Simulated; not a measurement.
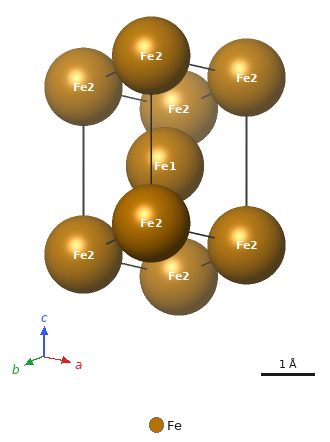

Figure 1. The structure as given in the input (spheres-only view of the cell of the calculation, seen at an oblique angle; atoms are numbered from 1 in the order of the input).

# What a change does: single-point calculation on Fe

System: Fe (Fmmm, 2 atoms in the cell).
Method of run A: DFT, LDA, all-electron LAPW, scalar-relativistic, spin-polarised.

The structure derives from a Materials Project entry. Its volume is 0.76 times that of the source entry. Text and figures count atoms from 1; the logs count them from 0 in places.

## The input, run A
```yaml
crystal:
  lattice:
    - [1.5514556761, -1.5753290476, 0.0]
    - [1.5514556761, 1.5753290476, 0.0]
    - [0.0, 0.0, 3.3854029458]
  atoms:
    - { symbol: Fe, position: [0.5, 0.5, 0.5], spin: -3.0 }
    - { symbol: Fe, position: [0.0, 0.0, 0.0], spin: 3.0 }
magnetization:
  spin_polarized: true
kpoints:
  mp_grid: { grid: [13, 13, 9] }
scf:
  occupations: { method: fermi_dirac, width: 0.08 }
hamiltonian:
  xc: lda
  pseudopotentials: { kind: all_electron, lapw: { basis_error: 0.0005 } }
output:
  forces: true
  stress: true
  eigenvalues: false
  populations: true
```

Launched with:
```bash
dft run input.yaml --threads 1 --pin off --max-ram 3072MiB --backend cpu --events-out ev --progress --plain --runs-dir out
```

Hardware: 1 thread of Arm Neoverse V1, 24 GiB of memory available, shared host.

## Output, shortened to warnings, some set-up lines, iterations and results (run A)
```
WARN: the starting moments were not kept: the SCF closed with an absolute magnetisation of 1.1e-6 μB, where they sum to 6 μB in size (2 sites). That is at most 0.1 of that sum. Measured as dr2_m measures the in/out step, that magnetisation stands 2.5e-13 eV from none, at or under the dr2_threshold of 1.0e-7 eV: it is no larger than a step whose dr2_m would equal this threshold. The system may …
Basis set: ecut = 429.7452402173286 eV, 343 PW (Γ), exchange–correlation at level 2
Symmetry: 8 space group operations
k-points: 245 of 1521
Initial density: superposition of atomic densities (chi_scale 0.1, normalization cell)
[...]
SCF iter   1: F=—  HF=-69147.662513 eV  |F-HF|=—  |Δ(HF+E_count)|=         —  Δρ=1.30e-1 (↑1.30e-1 ↓1.30e-1)  dr2=3.38e-2  dr2_m=2.55e0  M=0.000 μB ∫|m|=1.873 μB  β_m=0.30  …
SCF iter   2: F=—  HF=-69147.250306 eV  |F-HF|=—  |Δ(HF+E_count)|=   4.12e-1  Δρ=9.70e-2 (↑9.70e-2 ↓9.70e-2)  dr2=8.43e-3  dr2_m=1.42e0  M=0.000 μB ∫|m|=1.698 μB  β_m=0.65  …
SCF iter   3: F=—  HF=-69147.576715 eV  |F-HF|=—  |Δ(HF+E_count)|=   3.26e-1  Δρ=3.42e-2 (↑3.42e-2 ↓3.42e-2)  dr2=9.43e-2  dr2_m=1.26e-1  M=0.000 μB ∫|m|=0.547 μB  β_m=0.52  …
SCF iter   4: F=—  HF=-69146.880572 eV  |F-HF|=—  |Δ(HF+E_count)|=   6.96e-1  Δρ=8.03e-3 (↑8.03e-3 ↓8.03e-3)  dr2=1.39e-3  dr2_m=9.27e-3  M=0.000 μB ∫|m|=0.410 μB  β_m=0.76  …
SCF iter   5: F=—  HF=-69146.879393 eV  |F-HF|=—  |Δ(HF+E_count)|=         —  Δρ=3.44e-3 (↑3.44e-3 ↓3.44e-3)  dr2=1.45e-5  dr2_m=1.78e-3  M=0.000 μB ∫|m|=0.178 μB  β_m=0.88  …
SCF iter   6: F=—  HF=-69146.880062 eV  |F-HF|=—  |Δ(HF+E_count)|=   6.68e-4  Δρ=2.91e-4 (↑2.91e-4 ↓2.91e-4)  dr2=8.53e-6  dr2_m=8.65e-6  M=0.000 μB ∫|m|=0.007 μB  β_m=0.92  …
SCF iter   7: F=—  HF=-69146.880089 eV  |F-HF|=—  |Δ(HF+E_count)|=   2.77e-5  Δρ=1.21e-4 (↑1.21e-4 ↓1.21e-4)  dr2=1.14e-7  dr2_m=2.16e-6  M=0.000 μB ∫|m|=0.003 μB  β_m=0.92  …
SCF iter   8: F=—  HF=-69146.880089 eV  |F-HF|=—  |Δ(HF+E_count)|=   7.05e-8  Δρ=1.51e-5 (↑1.51e-5 ↓1.51e-5)  dr2=2.71e-9  dr2_m=3.32e-8  M=0.000 μB ∫|m|=0.001 μB  β_m=0.93  …
SCF iter   9: F=—  HF=-69146.880089 eV  |F-HF|=—  |Δ(HF+E_count)|=   3.99e-9  Δρ=1.20e-6 (↑1.20e-6 ↓1.20e-6)  dr2=4.72e-11  dr2_m=1.98e-10  M=0.000 μB ∫|m|=0.000 μB  β_m=0.96 …
SCF iter  10: F=—  HF=-69146.880089 eV  |F-HF|=—  |Δ(HF+E_count)|=  1.46e-11  Δρ=2.70e-7 (↑2.70e-7 ↓2.70e-7)  dr2=9.63e-13  dr2_m=1.05e-11  M=0.000 μB ∫|m|=0.000 μB  β_m=0.94 …
SCF iter  11: F=-69146.880089 eV  HF=-69146.880089 eV  |F-HF|=0.00e0  |Δ(HF+E_count)|=  2.91e-11  Δρ=3.10e-8 (↑3.10e-8 ↓3.10e-8)  dr2=2.57e-13  dr2_m=1.12e-14  M=0.000 μB …
SCF 1 converged in 11 iterations: F = -69146.880089 eV  dr2 = 2.57e-13
WARN: the starting moments were not kept: the SCF closed with an absolute magnetisation of 1.1e-6 μB, where they sum to 6 μB in size (2 sites). That is at most 0.1 of that sum. Measured as dr2_m measures the in/out step, that magnetisation stands 2.5e-13 eV from none, at or under the dr2_threshold …
SCF converged after 11 iterations
Magnetization: 0.0000 μB (16.0000 up, 16.0000 down)
Absolute magnetization: 0.0000 μB (∫|ρ↑−ρ↓|)
Spin contamination: 0.0000 ħ² per cell (⟨S²⟩ above its minimum at these occupations)
Per-site moments (μB) at R_I (Å): [(5.721222660071135e-7, 1.1055175459282978), (-5.721222660071135e-7, 1.1055175459282978)]
Free energy (F): -69146.880089 eV
Harris-Foulkes:  -69146.880089 eV  (|F-HF|=0.00e0)
Internal energy: -69146.824655 eV  (E = F + TS)
E sigma→0 (E₀):  -69146.852372 eV
Entropy (-TS):   -0.055434 eV (-27.717 meV/atom)
Fermi energy:    26.634931 eV
--- Per-component energies (eV) ---
  E_band       = -182.143834
  E_kinetic    = 70089.722407
  E_xc         = -2927.446082
  E_electrostatic = -136309.100980  (all electrons and nuclei)
  E_smearing   = -0.055434  (= −TS)
  E_closure    = 0.000000  (closes the sum)
  E_atoms      = -69126.976901  (free atoms, spherical and without spin; not in F)
[...]
```

The input of run B differs as follows (lines with − go, lines with + come):
```diff
-  pseudopotentials: { kind: all_electron, lapw: { basis_error: 0.0005 } }
+  pseudopotentials: { kind: paw }
-  eigenvalues: false
+  eigenvalues: true
```

What does this change do to the results?

The total energies belong to different models, so their difference says nothing on which is more stable or more accurate. The pressure goes from 72.78 to 72.94 GPa. The SCF takes 15 iterations against 11. The plane waves at Γ go from 343 to 327. On the same kind of shared host run B took about 0.31 times as long.

## Output, shortened to warnings, some set-up lines, iterations and results (run B)
```
WARN: the starting moments were not kept: the SCF closed with an absolute magnetisation of 3.5e-6 μB, where they sum to 6 μB in size (2 sites). That is at most 0.1 of that sum. Measured as dr2_m measures the in/out step, that magnetisation stands 1.1e-11 eV from none, at or under the dr2_threshold of 1.0e-7 eV: it is no larger than a step whose dr2_m would equal this threshold. The system may …
Basis set: ecut = 420 eV, 327 PW (Γ)
Symmetry: 8 space group operations
k-points: 245 of 1521
Initial density: superposition of atomic densities (chi_scale 0.1, normalization cell)
[...]
SCF iter   1: F=—  HF=-8841.250857 eV  |F-HF|=—  |Δ(HF+E_count)|=         —  Δρ=3.48e-1 (↑3.48e-1 ↓3.48e-1)  dr2=7.03e0  dr2_m=1.57e1  M=0.000 μB ∫|m|=1.007 μB  β_m=0.30  …
SCF iter   2: F=—  HF=-8837.538629 eV  |F-HF|=—  |Δ(HF+E_count)|=    3.71e0  Δρ=2.03e-1 (↑2.03e-1 ↓2.03e-1)  dr2=8.75e-1  dr2_m=5.97e0  M=-0.000 μB ∫|m|=1.356 μB  β_m=0.49  …
SCF iter   3: F=—  HF=-8839.252697 eV  |F-HF|=—  |Δ(HF+E_count)|=    1.71e0  Δρ=1.09e-1 (↑1.09e-1 ↓1.09e-1)  dr2=5.46e-1  dr2_m=1.60e0  M=-0.000 μB ∫|m|=0.780 μB  β_m=0.53  …
SCF iter   4: F=—  HF=-8839.446957 eV  |F-HF|=—  |Δ(HF+E_count)|=   1.94e-1  Δρ=2.56e-2 (↑2.56e-2 ↓2.50e-2)  dr2=2.10e-2  dr2_m=8.90e-2  M=0.000 μB ∫|m|=0.368 μB  β_m=0.76  …
SCF iter   5: F=—  HF=-8839.334282 eV  |F-HF|=—  |Δ(HF+E_count)|=   1.13e-1  Δρ=4.74e-2 (↑4.74e-2 ↓3.88e-2)  dr2=1.63e-1  dr2_m=2.25e-1  M=-0.001 μB ∫|m|=0.315 μB  β_m=0.76  …
[... 6 lines ...]
SCF iter  12: F=—  HF=-8839.445294 eV  |F-HF|=—  |Δ(HF+E_count)|=   6.77e-9  Δρ=4.09e-6 (↑3.66e-6 ↓4.09e-6)  dr2=1.02e-9  dr2_m=1.86e-9  M=0.000 μB ∫|m|=0.000 μB  β_m=0.84  …
SCF iter  13: F=—  HF=-8839.445294 eV  |F-HF|=—  |Δ(HF+E_count)|=  3.82e-11  Δρ=1.82e-6 (↑1.69e-6 ↓1.82e-6)  dr2=1.13e-11  dr2_m=4.63e-10  M=0.000 μB ∫|m|=0.000 μB  β_m=0.88  …
SCF iter  14: F=—  HF=-8839.445294 eV  |F-HF|=—  |Δ(HF+E_count)|=  4.37e-11  Δρ=4.26e-7 (↑1.63e-7 ↓4.26e-7)  dr2=4.21e-11  dr2_m=4.17e-12  M=0.000 μB ∫|m|=0.000 μB  β_m=0.87  …
SCF iter  15: F=-8839.445294 eV  HF=-8839.445294 eV  |F-HF|=5.46e-12  |Δ(HF+E_count)|=    0.00e0  Δρ=1.46e-7 (↑1.46e-7 ↓3.76e-8)  dr2=6.19e-12  dr2_m=4.56e-13  M=0.000 μB …
SCF 1 converged in 15 iterations: F = -8839.445294 eV  dr2 = 6.19e-12
WARN: the starting moments were not kept: the SCF closed with an absolute magnetisation of 3.5e-6 μB, where they sum to 6 μB in size (2 sites). That is at most 0.1 of that sum. Measured as dr2_m measures the in/out step, that magnetisation stands 1.1e-11 eV from none, at or under the dr2_threshold …
SCF converged after 15 iterations
Magnetization: 0.0000 μB (16.0000 up, 16.0000 down)
Absolute magnetization: 0.0000 μB (∫|ρ↑−ρ↓|)
Spin contamination: 0.0000 ħ² per cell (⟨S²⟩ above its minimum at these occupations)
Per-site moments (μB) at R_I (Å): [(-1.6680182162256006e-6, 0.9120519889814812), (1.742442203649893e-6, 0.9120519889814812)]
Free energy (F): -8839.445294 eV
Harris-Foulkes:  -8839.445294 eV  (|F-HF|=5.46e-12)
Internal energy: -8839.389909 eV  (E = F + TS)
E sigma→0 (E₀):  -8839.417602 eV
Entropy (-TS):   -0.055385 eV (-27.692 meV/atom)
Fermi energy:    26.463374 eV
--- Per-component energies (eV) ---
  E_band       = -187.814696
  E_kinetic    = 729.984833
  E_local      = -3335.501364  (includes V_loc(G=0)·N_el)
  E_nonlocal   = 434.613064
  E_hartree    = 1445.420555
  E_xc         = -243.571973
  E_vxc        = -315.403123  (∫ρ·V_xc dr)
  E_paw        = -2607.816385  (= ΣΔE_a)
  E_vpaw       = -592.350678  (= ΣTr[D̂ρ^β])
[...]
```

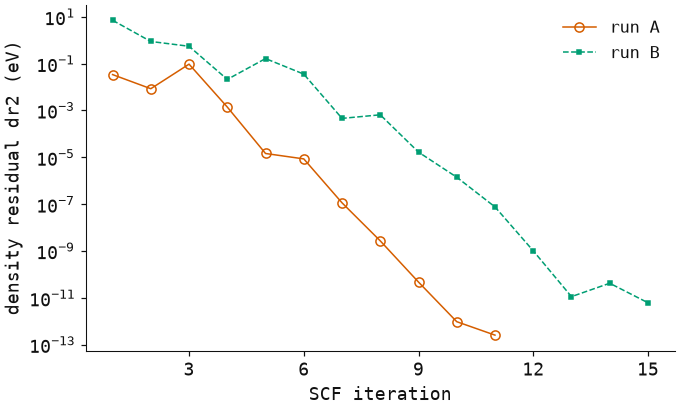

Figure 2. Convergence of the two runs: density residual dr2 against the SCF iteration. Run A takes 11 iterations in all, and run B takes 15.

## The two runs side by side

| quantity | run A | run B |
| --- | --- | --- |
| outcome | converged | converged |
| free energy per atom (eV) | −34573.4400 | −4419.7226 |
| energy per atom, smearing taken to zero (eV) | −34573.4262 | −4419.7088 |
| net moment of the cell (μB) | 0.00 | 0.00 |
| absolute moment of the cell (μB) | 0.00 | 0.00 |
| pressure (GPa) | 72.78 | 72.94 |
| largest force (eV/Å) | 0.000 | 0.000 |
| SCF iterations | 11 | 15 |
| irreducible k-points | 245 | 245 |
| plane waves at Γ | 343 | 327 |
| wall time (shared host) | 3.1 min | 59 s |

For both runs: Warnings: some starting moments were not kept. The cell is under a pressure of 73 GPa at this level, so it is not at its equilibrium volume.
